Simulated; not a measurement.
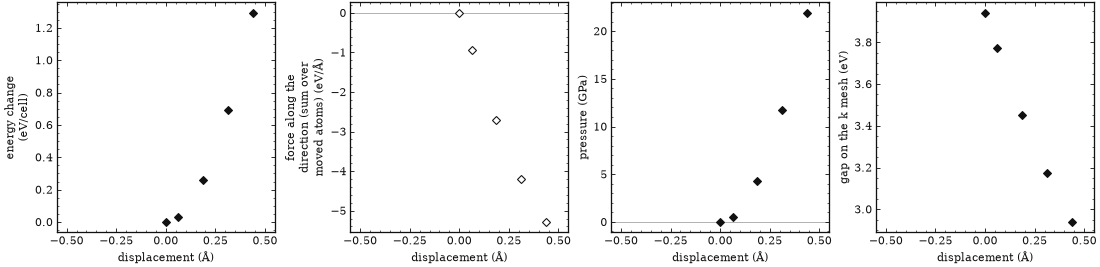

The figure shows the energy change, force along the direction (sum over moved atoms), pressure and gap on the k mesh against displacement for AlN, space group F-43m (No. 216).

Starting cell:
```
CELL_PARAMETERS angstrom
0.00000 2.18490 2.18490
2.18490 0.00000 2.18490
2.18490 2.18490 0.00000
ATOMIC_POSITIONS crystal
Al 0.00000 0.00000 0.00000
N 0.75000 0.75000 0.75000
```

Method: all atoms of one element of a crystal moved along a line, all else fixed, by plane-wave density functional theory with PAW datasets, free energies less that of the undisturbed cell, pressure positive in compression; scalar-relativistic. Level: r2SCAN, no spin polarisation.

```json
{"setting": "wave cutoff", "value": "500 eV"}
{"setting": "k mesh", "value": "10×10×10"}
{"setting": "occupations", "value": "Gaussian"}
{"setting": "smearing width", "value": "0.05 eV"}
{"setting": "k shift", "value": "(0, 0, 0) (mesh steps)"}
{"setting": "start", "value": "relaxed"}
{"setting": "moved element", "value": "N"}
{"setting": "direction", "value": "(1, 0, 0) (Cartesian unit vector)"}
```

The points at displacement −0.375, −0.125, 0.25 and 0.5 follow from computed ones by symmetry.

The points at displacement −0.5000 Å, −0.3750 Å, −0.2500 Å, −0.1250 Å, 0.1250 Å, 0.2500 Å, 0.3750 Å and 0.5000 Å are left out of the plot. What values does the calculation give there?

```tsv
displacement (Å)	energy change (eV/cell)	force along the direction (sum over moved atoms) (eV/Å)	pressure (GPa)	gap on the k mesh (eV)
-0.5000	1.63	5.6	27.8	2.841
-0.3750	0.98	4.8	16.5	3.050
-0.2500	0.45	3.5	7.6	3.307
-0.1250	0.12	1.8	1.9	3.608
0.1250	0.12	-1.8	1.9	3.608
0.2500	0.45	-3.5	7.6	3.307
0.3750	0.98	-4.8	16.5	3.050
0.5000	1.63	-5.6	27.8	2.841
```

Time and hardware: 9 of the runs behind this (r2SCAN single point; inputs of 2 atoms) needed 1.4 to 13 s of wall time each (median 11 s), on 1 to 2 threads of Intel Xeon at 2.5 GHz (Skylake/Cascade Lake) or virtual AMD Turin (Zen 5). Launch command of the longest: `dft run input.yaml --threads 1 --pin off --max-ram 2560MiB --backend cpu --events-out ev --progress --plain --runs-dir out`. The hosts were shared, and the program was a development build.
